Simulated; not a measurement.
# Er: what the fields show

```
Er
1.0
     4.03346    0.00000    0.00000
     0.00000    4.03346    0.00000
     0.00000    0.00000    4.03346
Er
2
Cartesian
  0.0000 0.0000 0.0000
  2.0167 2.0167 2.0167
```

Space group Im-3m; a cell that goes back to a database of computed crystals (as listed there, or changed since), not necessarily the ambient phase; the SCF solution may not be the lowest one; no Hubbard U on the f states and no spin–orbit coupling; the program warned that a lower state may break the symmetry and an open shell was started evenly filled; spin-polarised.

These are results of Kohn-Sham DFT of a periodic cell, PBE, built-in PAW, not measurements.

The density is the valence pseudo-density of a PAW calculation; it isn't the true density close to the nuclei.

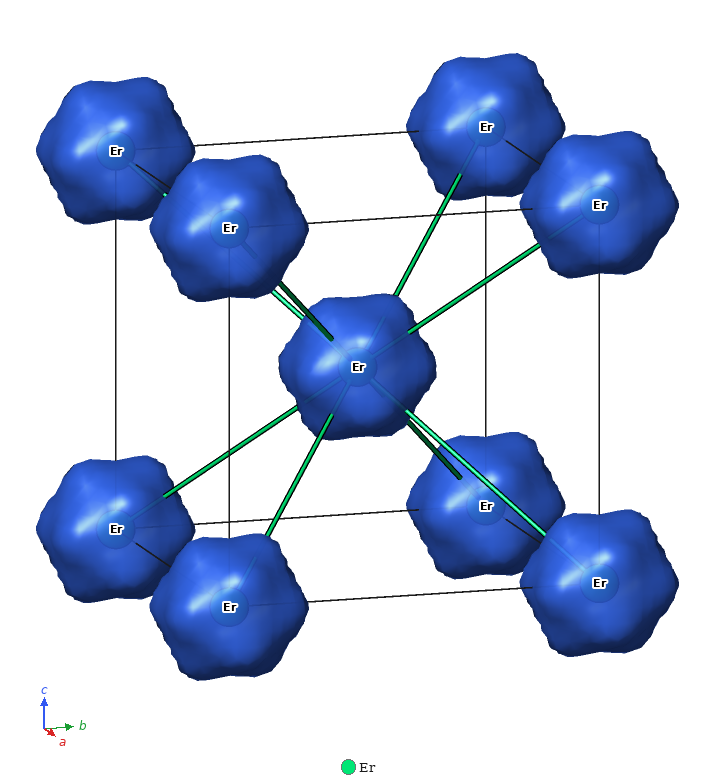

Figure 1. Isosurface of the spin density at +0.2 e/Å³ (blue), seen slightly off an axis. Sticks mark near contacts.

Q: Describe the spin distribution.

A: The largest spin moments sit on Er: +2.4 μB (×2) in one cell of 2 atoms: parallel main moments, as they must be, since the calculation's own cell holds one magnetic site. The cell of the calculation (1 atoms) carries 2.4 μB of net spin moment.

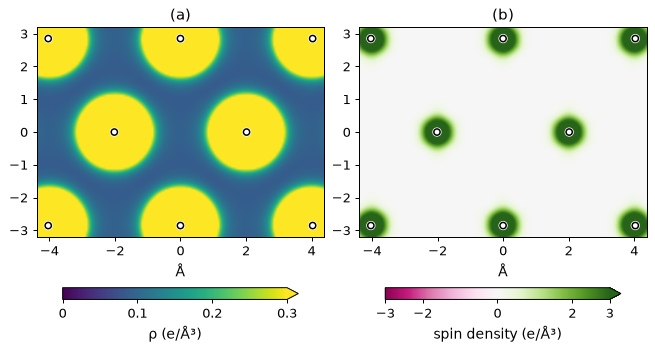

Figure 2. (a) valence electron density; (b) spin density (up minus down) on the (011̄) plane of the conventional cell. Circles mark the nuclei in the plane (Er).

Q: Describe what can be read from this map.

A:
- The plane passes through Er nuclei.
- Er–Er (3.49 Å): the density is about 0.09 e/Å³ at the midpoint.
- Between the atoms the lowest density in this plane is 0.09 e/Å³.

Run time: a run of the PBE single point behind this needed 26 s on one thread of Intel Xeon at 2.3 GHz, with a peak memory of 0.34 GiB. The command was `dft run input.yaml --threads 1 --pin off --max-ram 3584MiB --backend cpu --events-out ev --progress --plain --runs-dir out`. The host was shared with other jobs. The program was a development build.
